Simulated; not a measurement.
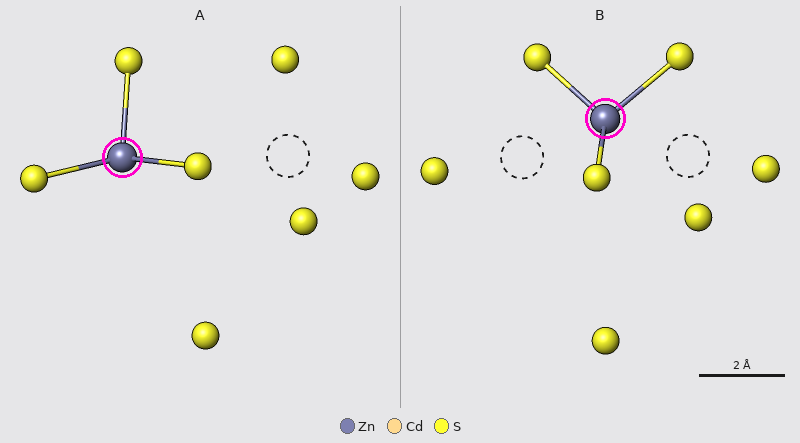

A vacancy jump of zinc in Zn$_{3}$CdS$_{4}$ (P-43m phase), in a neutral cell with 15 atoms, whose images lie 7.9 Å apart. One frame is the relaxed vacancy; in the other the neighbouring Zn atom (ringed) was set half-way along its jump of 3.93 Å and all atoms were relaxed in the symmetry of that start. Dashed circles mark empty sites. A ball-and-stick model of the slice 3.8 Å thick through the jump, out to 4.4 Å from its middle, seen across the jump.

Computed with an electronic-structure code, DFT PBE, scalar-relativistic, plane waves, PAW. Settings: plane-wave cutoff 420 eV; k-point mesh 4 × 4 × 4; occupations gaussian; smearing width 0.05 eV; no spin polarisation; atoms relaxed in a fixed cell; force threshold 0.02 eV/Å.

Question: Which frame is the half-way one, and how far apart are the two in energy?

Answer: Frame B is the half-way start after relaxation. It lies 1.17 eV above the relaxed vacancy. The atom stays half-way, bowed 0.89 Å off the straight line. The symmetry of the start was kept and can hold it there, so for a path with one hump at the middle this is the barrier or an upper bound to it. There it has 3 S as nearest neighbours, the closest at 2.21 Å. Both cells are metallic on the mesh.

Limits of the set-up: the periodic images lie only 7.9 Å apart, so the values are limited by the cell's size.

Of two of the runs behind this (PBE relaxation; inputs of 15 atoms), the shorter needed 20 s of wall time and the longer 87 s, on 4 threads of Intel Xeon 6975P-C (Granite Rapids). Launch command: `dft run input.yaml --threads 4 --pin off --max-ram 9216MiB --backend cpu --events-out ev --progress --plain --runs-dir out`. The hosts were shared with other jobs. The program was a development build.
